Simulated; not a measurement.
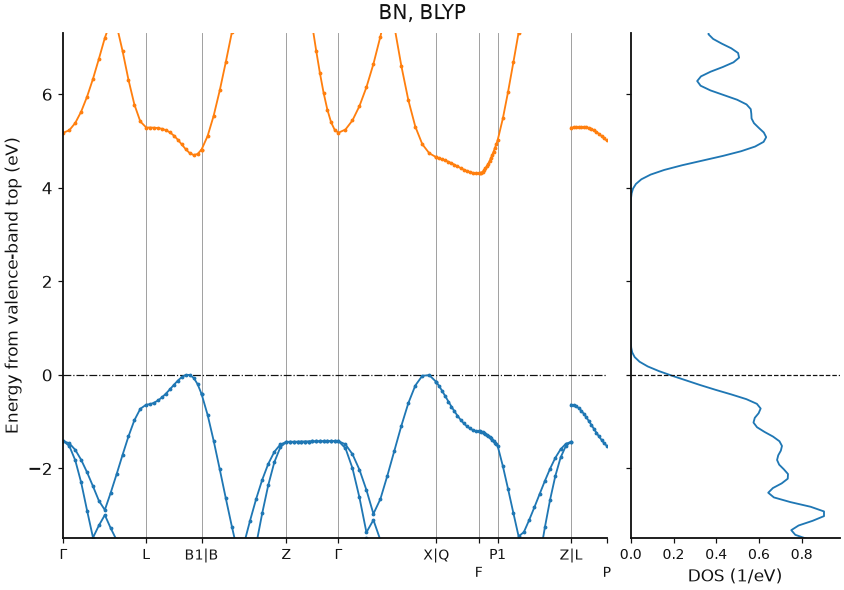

Band structure and density of states. Energies are counted from the top of the valence band. The DOS curve is built from the levels of the k mesh with Gaussians 0.55 eV wide, which also blur the band edges; ripples of that width can come from the mesh.

The material is BN, space group R3m (No. 160), 2 atoms in the primitive cell; a = 2.502 Å, c = 10.119 Å (hexagonal axes).

BLYP, built-in PAW, no spin polarisation, no spin-orbit coupling, 12×12×12 k mesh, 420 eV cutoff, Fermi-Dirac smearing of 0.05 eV.

### Read off the fundamental gap and say whether it is direct.

The material is gapped. The gap along this path is 4.31 eV and indirect, from the valence-band top between L and B1 to the conduction-band bottom at F; the smallest direct gap is 4.74 eV, between L and B1.

### What are the direct gaps at L, F and P?

The direct gaps are 5.92 eV at L, 5.51 eV at F and 6.53 eV at P.

### Where is the tallest peak of the filled states in the window?

Within the window shown, the tallest peak of the filled states lies 3.0 eV under the valence-band top, at about 0.9 states per eV and cell.

The PAW data sets were made with another functional. LDA, GGA and most meta-GGA functionals understate gaps. The cell is at 6 GPa in this functional. The usual form of BN is layered hexagonal. In reduced coordinates of the cell that was run, L is (0.5, 0, 0), B1 is (0.5, 0.197, −0.197), B is (0.803, 0.5, 0.197), Z is (0.5, 0.5, 0.5), X is (0.349, 0, −0.349), Q is (0.651, 0.349, 0), F is (0.5, 0.5, 0), P1 is (0.651, 0.651, 0.197) and P is (0.803, 0.349, 0.349).

Timing: a run of the BLYP band structure behind this (2 atoms in its input) took 2.4 s on 2 threads of Arm Neoverse V2. The command was `dft run input.yaml --threads 2 --pin off --max-ram 5632MiB --backend cpu --events-out ev --progress --plain --runs-dir out`. The host was shared, so the time is rough. The program was a development build.
